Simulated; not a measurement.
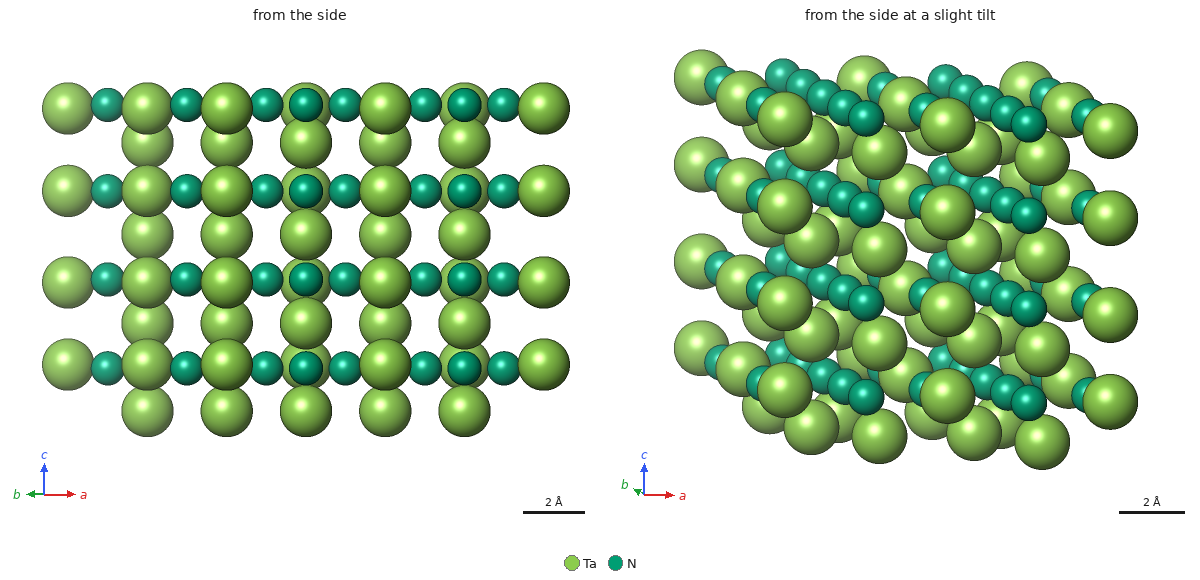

A spheres-only picture of a periodic slab, seen from the side and from the side at a slight tilt. The surface normal points up in side views; the vacuum is left out. 2×2 cells are drawn in the plane, with atoms at the edges repeated.

The cell holds 12 Ta, 12 N. The slab was cut from bulk TaN (P6/mmm).

**Name the terminations.**

The top face ends in N and Ta, the bottom face in Ta. The faces differ, so the slab can carry a dipole.

**Read the thickness off the scale bar.**

About 10 Å from the lowest to the highest atom.

**What layers make up the slab, from top to bottom?**

Eight planes: TaN3 / Ta / TaN3 / Ta / TaN3 / Ta / TaN3 / Ta.

**Which crystal face is exposed?**

(0 0 1).

Run with DFT PBEsol, scalar-relativistic, plane waves, PAW and these settings: an energy cutoff of 420 eV, k-points on a 9×9×1 grid, Gaussian smearing of 0.1 eV, no spin polarisation.

**What work functions does the calculation give?**

4.97 eV at the top and 4.46 eV at the bottom.

The starting point was a structure as deposited in the Crystallography Open Database, from which, or from its relaxed cell, a slab was cut. The atoms were relaxed in a fixed cell with the program, DFT PBEsol, scalar-relativistic, plane waves, PAW.

Cost: the PBEsol relaxation behind this (24 atoms in its input) needed 8.8 min (wall time) on 2 threads of Arm Neoverse V1, with a peak memory of 1.5 GiB. Command: `dft run input.yaml --threads 2 --pin off --max-ram 5120MiB --backend cpu --events-out ev --progress --plain --runs-dir out`. The host was shared, and the program was a development build.
